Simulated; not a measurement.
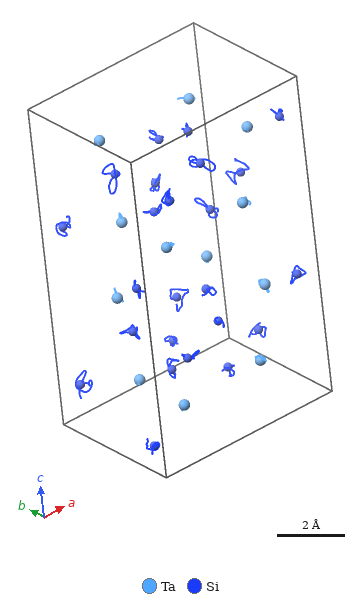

A Born-Oppenheimer molecular dynamics run of a 36-atom cell of TaSi$_{2}$ (set up in P6_422), 220 fs long. The cell was cut from the crystal with space group P6_422. Lines trace each atom's path, in the colour of its element; spheres stand at the starting positions. Seen slightly off an axis in the reduced simulation cell.

Computed with DFT r2SCAN, scalar-relativistic, plane waves, PAW. Set-up: plane-wave cutoff 500 eV; k-point mesh 2 × 2 × 1; Fermi-Dirac smearing 0.17 eV; low-accuracy preset; Langevin thermostat (NVT); set temperature 2000 K; time step 2 fs; friction 0.02 per fs.

Question: How do the atoms move?

Answer: In the second half of the run the atoms are, in the root-mean-square, this far from where they began (common drift taken out): Si 0.26 Å, Ta 0.21 Å. That is small against the typical shortest distance between atoms in the first frame, about 2.6 Å: the atoms vibrate about their sites and the arrangement holds. Bond changes: 3 Si–Si bonds form between 92 fs and 178 fs; 4 Si–Si bonds break between 104 fs and 188 fs.

Limits of the set-up: the k-point mesh may be coarse for a cell with partly filled bands; the program's low-accuracy preset was used.

PAW datasets: the set soft_1.

The r2SCAN dynamics run behind this (36 atoms in its input) needed 28 min of wall time on 4 threads of Arm Neoverse V1, with a peak memory of 2.6 GiB. Command: `dft run input.yaml --threads 4 --pin off --max-ram 10240MiB --backend cpu --events-out ev --progress --plain --runs-dir out`. The host was shared with other jobs. The program was a development build.
